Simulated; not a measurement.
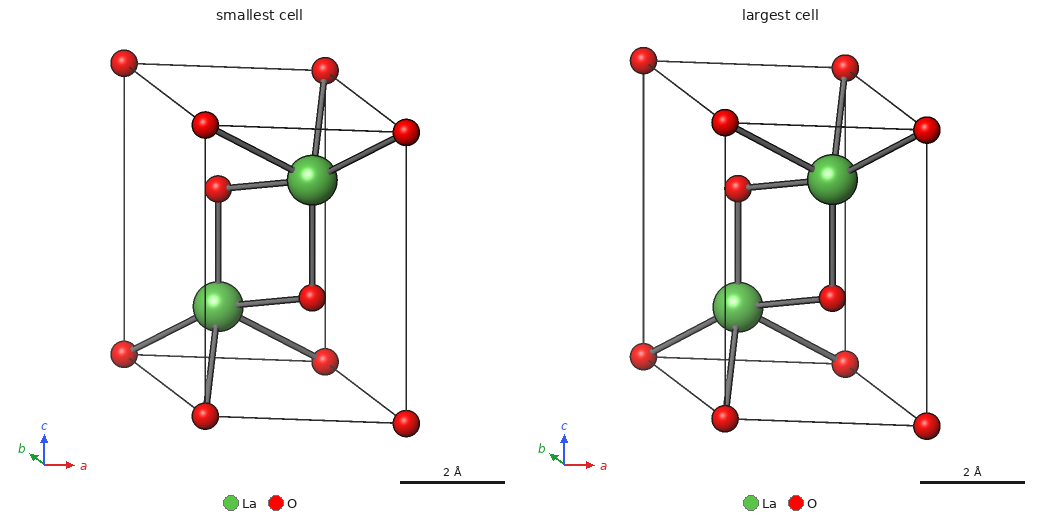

La₂O₃, space group P-3m1 (No. 164), relaxed (cell and atoms, zero pressure) with four choices of dispersion term on top of PBEsol; the smallest and the largest of the relaxed conventional cells are drawn to one scale (sticks follow a distance rule). The start was a structure listed in the Materials Project.

Alike in all runs: unnamed code; functional PBEsol; potentials built-in PAW; cutoff 420 eV; k mesh 8 × 8 × 5 on the run's cell of 5 atoms; occupations fermi-dirac, width 0.05 eV; no spin polarisation; no spin-orbit coupling.

| level | volume (Å³/atom) | a (Å) | c (Å) | gap (eV) |
| --- | --- | --- | --- | --- |
| D3(BJ)-ATM | 15.61 | 3.892 | 5.952 | 3.83 |
| D3(BJ) | 15.57 | 3.890 | 5.939 | 3.84 |
| none | 15.96 | 3.906 | 6.041 | 3.82 |
| D4 | ? | ? | ? | ? |

**Fill in the row of D4.**

Volume 15.74 Å³/atom; a 3.895 Å; c 5.987 Å; gap 3.83 eV. That is between D3(BJ)-ATM and none in volume.

**Order the levels by the relaxed volume, smallest first.**

D3(BJ) (15.57 Å³/atom), D3(BJ)-ATM (15.61 Å³/atom), D4 (15.74 Å³/atom), none (15.96 Å³/atom). Rows within a few tenths of a per cent can't be told apart.

Gaps are the least found among the computed k-points; where the band edges lie elsewhere, the true gap is smaller, at times by an eV.

Caveat: the plane-wave basis is chosen anew once the cell has moved, so the energies of steps on either side of that aren't comparable; semilocal functionals give gaps below the measured ones.

Run times: 4 timed runs behind this (inputs of 5 atoms) took 22 to 27 s of wall time each, on 2 threads of Arm Neoverse V2. For example: PBEsol cell relaxation, 22 s; PBEsol+D4 cell relaxation, 23 s; PBEsol+D3(BJ) cell relaxation, 24 s. The times give a sense of scale, and aren't a controlled comparison. The hosts were shared with other jobs. The program was a development build.
